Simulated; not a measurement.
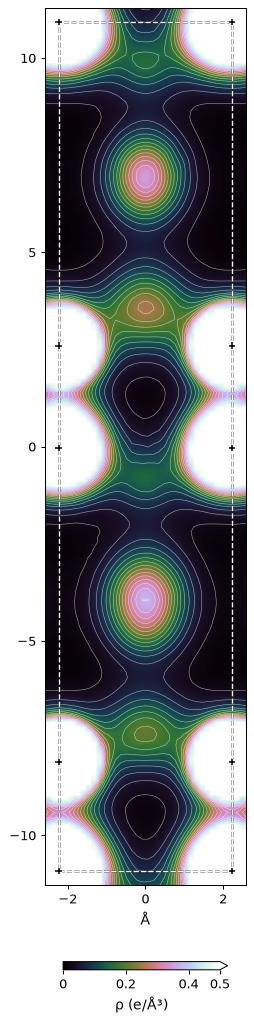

The valence charge density (pseudo) on a plane through atoms (crosses mark nuclei in the plane).

These are results of Kohn-Sham DFT of a periodic cell, PBE, built-in PAW, not measurements.

Candidates:
A. Cd2TeSe, a = 4.46 Å, b = 4.46 Å, c = 21.85 Å, α = 90.00°, β = 90.00°, γ = 120.00°. Space group R3m; a structure from a database of computed crystals, not necessarily the ambient phase; computed pressure about 2 GPa in this cell.
B. LaGaO3, a = 3.86 Å, b = 3.86 Å, c = 3.86 Å, α = 90.00°, β = 90.00°, γ = 90.00°. Space group Pm-3m; a structure from a database of computed crystals, not necessarily the ambient phase; computed pressure about 8 GPa in this cell.
C. AlFe3C, a = 3.86 Å, b = 3.86 Å, c = 3.86 Å, α = 90.00°, β = 90.00°, γ = 90.00°. Space group Pm-3m; a structure from a database of computed crystals, not necessarily the ambient phase; computed pressure about −15 GPa in this cell; spin-polarised.

Q: Which candidate gave the map?

A: Candidate A: Cd2TeSe on the (010) plane of the conventional cell, which holds Te, Cd and Se. Cd–Se (2.64 Å): ρ is about 0.38 e/Å³ halfway.

Run times: 3 timed runs behind this (PBE single point; inputs of 4 to 5 atoms) needed 1.7 to 17 s of wall time each, on 2 threads of Arm Neoverse V1. Launch command: `dft run input.yaml --threads 2 --pin off --max-ram 5120MiB --backend cpu --events-out ev --progress --plain --runs-dir out`. The hosts were shared, so the times are rough. The program was a development build.
